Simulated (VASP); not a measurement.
**A series of single points on PdTe**

System: PdTe (P6₃/mmc, 4 atoms in the cell).
Method: Kohn-Sham DFT of a periodic cell, PBE, VASP PAW PBE potentials, recommended, no spin polarisation (VASP 6.6.1).

The 7 runs differ only in the geometry, by an even scaling of the cell at fixed fractional positions. The structure derives from an entry of the Crystallography Open Database.

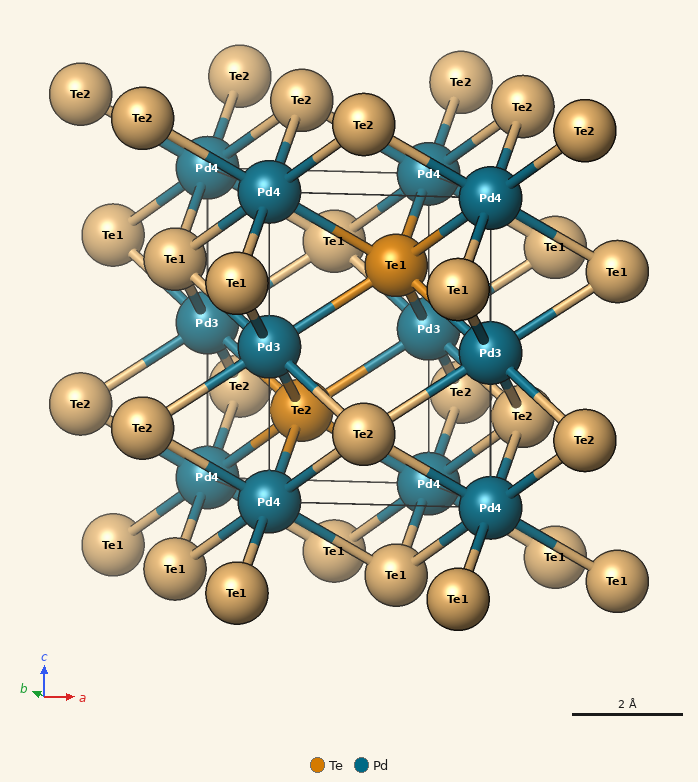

Figure 1. The structure of run 4 (ball-and-stick view of the cell of the calculation, seen slightly off an axis; neighbours outside the cell are drawn fainter; atoms are numbered from 1 in the order of the input).

**INCAR of run 4**
```
PREC = Accurate ; ENCUT = 520
EDIFF = 1E-7 ; ISMEAR = -1
SIGMA = 0.05 ; LREAL = False
LASPH = True ; NELM = 80
ALGO = Normal ; ISIF = 2
LWAVE = False ; LCHARG = False
GGA = PE ; NBANDS = 24
```

**KPOINTS of run 4**
```
Automatic mesh
0
Gamma
  7 7 5
```

**POSCAR of run 4**
```
TePd
1.0
    4.1521000000      0.0000000000      0.0000000000
   -2.0760500000      3.5958240791      0.0000000000
    0.0000000000      0.0000000000      5.6719000000
Te Pd
2 2
Direct
    0.6666666667      0.3333333333      0.7500000000
    0.3333333333      0.6666666667      0.2500000000
    0.0000000000      0.0000000000      0.5000000000
    0.0000000000      0.0000000000      0.0000000000
```

Command:
```bash
cat potpaw_PBE.64/Te/POTCAR potpaw_PBE.64/Pd/POTCAR > POTCAR
mpirun -np 1 vasp_std > vasp.out
```

Lattice vectors (Å) and fractional positions of run 4:
```
   4.152100    0.000000    0.000000
  -2.076050    3.595824    0.000000
   0.000000    0.000000    5.671900
Te  0.666667  0.333333  0.750000
Te  0.333333  0.666667  0.250000
Pd  0.000000  0.000000  0.500000
Pd  0.000000  0.000000  0.000000
```

Run 3 has the same physical settings and fractional positions; its lattice vectors (Å) are:
```
   4.124233    0.000000    0.000000
  -2.062116    3.571690    0.000000
   0.000000    0.000000    5.633832
```

**Results, with one run withheld**

```tsv
run	volume per atom (Å³)	free energy per atom, from the lowest run given (meV)	pressure (GPa)
1	19.900	80.55	13.24
2	20.324	49.86	9.97
3	20.747	?	?
4	21.171	12.03	4.49
5	21.594	3.16	2.20
6	22.018	0.00	0.17
7	22.441	1.91	−1.63
```

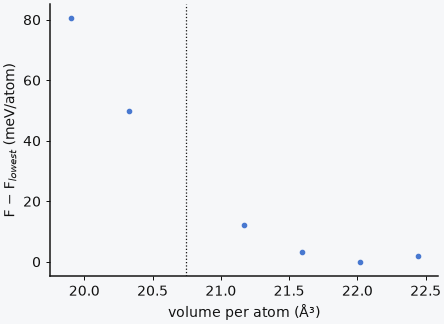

Figure 2. Free energy per atom of the runs given; the dotted line marks run 3.

Estimate the energy of run 3 from the others.

A cubic polynomial in V^(−2/3) (the Birch–Murnaghan form), fitted to the 6 runs given, misses them by at most 0.01 meV per atom. With x = V^(−2/3) − 0.13051 Å⁻², it reads F = 10.966 + 6550.4 x + 9.8897e+05 x² + 4.0487e+06 x³ (meV per atom). At run 3 it gives 27.35 meV per atom, and the run itself gives 27.33. The slope of the fit gives a pressure −dF/dV of 7.10 GPa there, and the run prints 7.07 GPa. The fit has its minimum at 22.062 Å³ per atom, where V d²F/dV² gives 98.9 GPa. Cell shape and fractional positions are held, so this is the stiffness under even scaling; the relaxed bulk modulus wasn't computed.

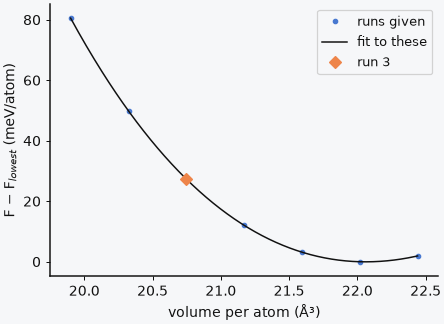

Figure 3. The fit and the withheld run.

**OSZICAR and lines of OUTCAR (run 3)**
```
N       E                     dE             d eps       ncg     rms          rms(c)
DAV:   1     0.173979370563E+03    0.17398E+03   -0.13986E+04  1152   0.118E+03
DAV:   2    -0.115421506917E+02   -0.18552E+03   -0.17386E+03  1368   0.247E+02
DAV:   3    -0.181598935402E+02   -0.66177E+01   -0.65266E+01  1400   0.471E+01
DAV:   4    -0.182487949780E+02   -0.88901E-01   -0.88841E-01  1368   0.567E+00
DAV:   5    -0.182511423730E+02   -0.23474E-02   -0.23474E-02  1472   0.913E-01    0.162E+01
DAV:   6    -0.180997052127E+02    0.15144E+00   -0.32107E-01  1256   0.515E+00    0.958E+00
DAV:   7    -0.180710069758E+02    0.28698E-01   -0.15408E-01  1216   0.353E+00    0.176E+00
DAV:   8    -0.180453877878E+02    0.25619E-01   -0.92556E-02  1200   0.306E+00    0.916E-01
DAV:   9    -0.180456488763E+02   -0.26109E-03   -0.37060E-03  1432   0.336E-01    0.703E-01
DAV:  10    -0.180453606709E+02    0.28821E-03   -0.43483E-03  1232   0.504E-01    0.275E-01
DAV:  11    -0.180451160609E+02    0.24461E-03   -0.34274E-04  1416   0.192E-01    0.236E-01
DAV:  12    -0.180450971394E+02    0.18922E-04   -0.64299E-05  1248   0.460E-02    0.104E-01
DAV:  13    -0.180450881012E+02    0.90381E-05   -0.71366E-06  1424   0.201E-02    0.544E-02
DAV:  14    -0.180450826436E+02    0.54576E-05   -0.73879E-06  1240   0.248E-02    0.229E-02
DAV:  15    -0.180450817915E+02    0.85210E-06   -0.20487E-06  1408   0.958E-03    0.442E-03
DAV:  16    -0.180450818013E+02   -0.97748E-08   -0.79605E-08   688   0.229E-03
   1 F= -.18045082E+02 E0= -.18036258E+02  d E =-.176485E-01
[... from OUTCAR:]
  free energy    TOTEN  =       -18.04508180 eV
  energy without entropy =      -18.02743333  energy(sigma->0) =      -18.03625756
 E-fermi :   9.6020     XC(G=0): -11.2313     alpha+bet :-14.5731
  free  energy   TOTEN  =       -18.0450818013 eV
  energy  without entropy=      -18.0274333265  energy(sigma->0) =      -18.03625756
```

Wall times with 4 atoms in the input: PBE single point, 35 s; PBE equation of state (5 runs), 41 to 47 s each. They ran on one MPI rank of Intel Xeon Platinum 8488C (Sapphire Rapids). Each time covers all that its run computed. The hosts were shared with other jobs, which can slow a run.
